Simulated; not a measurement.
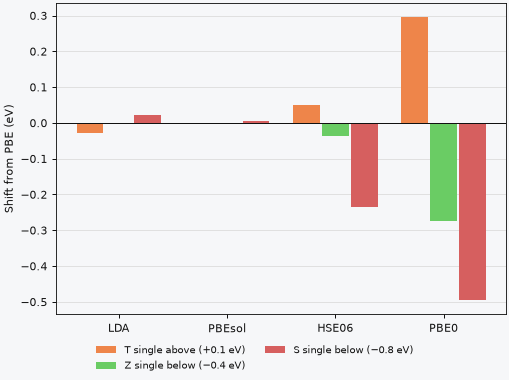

Levels near the Fermi level of NbW, space group Cmmm (No. 65), 2 atoms in the primitive cell (a = 2.79 Å, b = 2.79 Å, c = 4.60 Å, α = 90.00°, β = 90.00°, γ = 109.14°), a metal, by five methods on one cell, as shifts from PBE. Each level is counted from the Fermi level of its run and named by k point, degeneracy (spin aside) and side; the legend gives its PBE energy. In reduced coordinates of the cell that was run, T is (−0.5, 0.5, 0.5), Z is (0, 0, 0.5) and S is (0, 0.5, 0).

Which method departs most from PBE, and how?

PBE0: it moves T single above by +0.30 eV, Z single below by −0.27 eV and S single below by −0.50 eV. Exact exchange pushes filled levels down from the Fermi level and so widens the occupied bands. At these levels the other methods stay within 0.24 eV of PBE.

| method | T single above (eV) | Z single below (eV) | S single below (eV) |
| --- | --- | --- | --- |
| LDA | 0.12 | −0.42 | −0.83 |
| PBE | 0.15 | −0.42 | −0.85 |
| PBEsol | 0.15 | −0.42 | −0.84 |
| HSE06 | 0.20 | −0.45 | −1.08 |
| PBE0 | 0.45 | −0.69 | −1.34 |

Settings. LDA: built-in PAW, 10×10×6 k mesh, 420 eV cutoff, Fermi-Dirac smearing of 0.05 eV. PBE: built-in PAW, 10×10×6 k mesh, 420 eV cutoff, Fermi-Dirac smearing of 0.05 eV. PBEsol: built-in PAW, 10×10×6 k mesh, 420 eV cutoff, Fermi-Dirac smearing of 0.05 eV. HSE06: built-in PAW, 6×6×4 k mesh, 420 eV cutoff, Fermi-Dirac smearing of 0.05 eV. PBE0: built-in PAW, 6×6×4 k mesh, 420 eV cutoff, Fermi-Dirac smearing of 0.05 eV. No run carries moments or holds spin-orbit coupling.

Spin-orbit coupling is left out, which matters for W. The cell comes from a database of computed structures, and whether it is the stable form of this composition wasn't checked. LDA, PBEsol, HSE06 and PBE0: the PAW data sets were made with another functional. HSE06 and PBE0: the k mesh is coarse, so the values aren't converged, least of all with exact exchange. PBE0: unscreened exact exchange wrongly thins out the states at the Fermi level of a metal. The meshes or smearings differ, which moves the Fermi levels.

Wall times with 2 atoms in the input: PBE single point, 2.5 s on 2 threads; LDA single point, 2.8 s on one thread; PBEsol single point, 4.8 s on one thread; HSE06 single point, 24 s on one NVIDIA H100 GPU, with 2 threads; PBE0 single point, 47 s on 2 threads. They ran on 1 to 2 threads of various AMD EPYC, Arm Neoverse and Intel Xeon processors, plus one NVIDIA H100 GPU for one of the runs. Launch command of the longest: `dft run input.yaml --threads 2 --pin off --max-ram 5632MiB --backend cpu --events-out ev --progress --plain --runs-dir out`. This isn't a like-for-like benchmark. The hosts were shared, and the program was a development build.
